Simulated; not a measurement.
System: MgZnO$_{2}$.

```
Mg Zn O
1.0
     2.96842    0.00000    0.00000
    -1.48421    2.57073    0.00000
     0.00000    0.00000   14.42021
Mg Zn O
3 3 6
Direct
  0.00000 0.00000 0.00000
  0.66667 0.33333 0.33333
  0.33333 0.66667 0.66667
  0.33333 0.66667 0.16667
  0.00000 0.00000 0.50000
  0.66667 0.33333 0.83333
  0.00000 0.00000 0.25205
  0.66667 0.33333 0.58538
  0.33333 0.66667 0.91871
  0.66667 0.33333 0.08129
  0.33333 0.66667 0.41462
  0.00000 0.00000 0.74795
```

Space group R-3m; a cell that goes back to a database of computed crystals (as listed there, or changed since), not necessarily the ambient phase; started from the database structure prototype, which need not be the ambient phase.

All numbers below come from DFT, LDA, plane waves, PAW.

**Predict the valence pseudo-density and electron localisation function between the atoms.**

Mg–O (2.08 Å): ρ at the midpoint is about 0.36 e/Å³; the ELF peaks at about 0.85 in the valence shell of O, 0.6 Å from its nucleus, and is about 0.30 at the midpoint: an ionic contact with no shared pair.
Zn–O (2.11 Å): ρ at the midpoint is about 0.45 e/Å³; the ELF peaks at about 0.80 in the valence shell of O, 0.6 Å from its nucleus, and is about 0.20 at the midpoint: no shared electron pair shows on this line.

**Metal or insulator at this level of theory?**

It is gapped, with a Kohn–Sham gap of 2.9 eV at the computed k-points, an upper bound to the gap of this method.

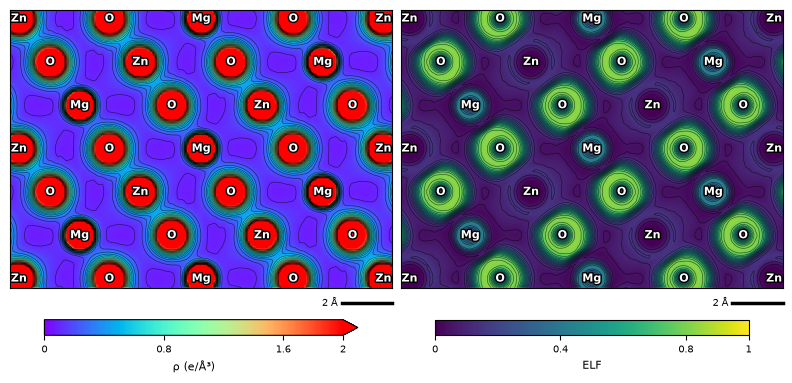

Computed valence pseudo-density and electron localisation function on the (110) plane of the conventional cell, in this order. 

In a PAW calculation such maps are meaningful between the atoms, not at the nuclei.

Run time: the LDA relaxation behind this (4 atoms in its input) took 4.8 s of wall time on 2 threads of AMD EPYC 9R45 (Zen 5), with a peak memory of 0.42 GiB. Launch command: `dft run input.yaml --threads 2 --pin off --max-ram 2211MiB --backend cpu --events-out ev --progress --plain --runs-dir out`. The host was shared, and the program was a development build.
